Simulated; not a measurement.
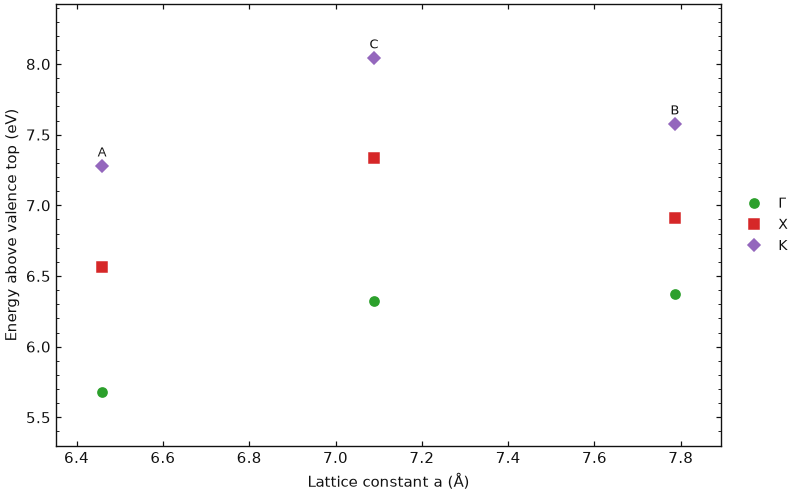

Lowest conduction level at each named k point, counted from the valence-band top at Γ, for three rocksalt crystals against the lattice constant, each in a cell relaxed with r2SCAN. All by the program with dielectric-dependent PBE0, without spin-orbit coupling, no moments; potentials: built-in PAW set.

### Which letter is which compound? They are NaI, KI and CsI.

A is NaI; B is CsI; C is KI.

### How does the value at Γ change from Na to Cs?

NaI 5.68, KI 6.32 and CsI 6.37 eV: it rises by 0.69 eV overall, and KI and CsI lie too close to rank.

### With the valence top at Γ, which of these have their lowest conduction level there too?

NaI, KI and CsI (direct among these points).

| compound | a (Å) | k mesh | Γ (eV) | X (eV) | K (eV) |
| --- | --- | --- | --- | --- | --- |
| NaI | 6.459 | 6×6×6 | 5.68 | 6.56 | 7.28 |
| KI | 7.089 | 4×4×4 | 6.32 | 7.33 | 8.05 |
| CsI | 7.786 | 4×4×4 | 6.37 | 6.91 | 7.58 |

The PAW data sets were made with another functional. Spin-orbit coupling is left out, which matters for Cs and I. KI and CsI: the k mesh is thin for exact exchange. The usual form of CsI is CsCl-type.

Cost: 3 timed runs behind this (inputs of 2 atoms) needed 35 to 69 s of wall time each, on 2 threads of Arm Neoverse V2 (where recorded). Some hosts were shared with other jobs. The program was a development build.
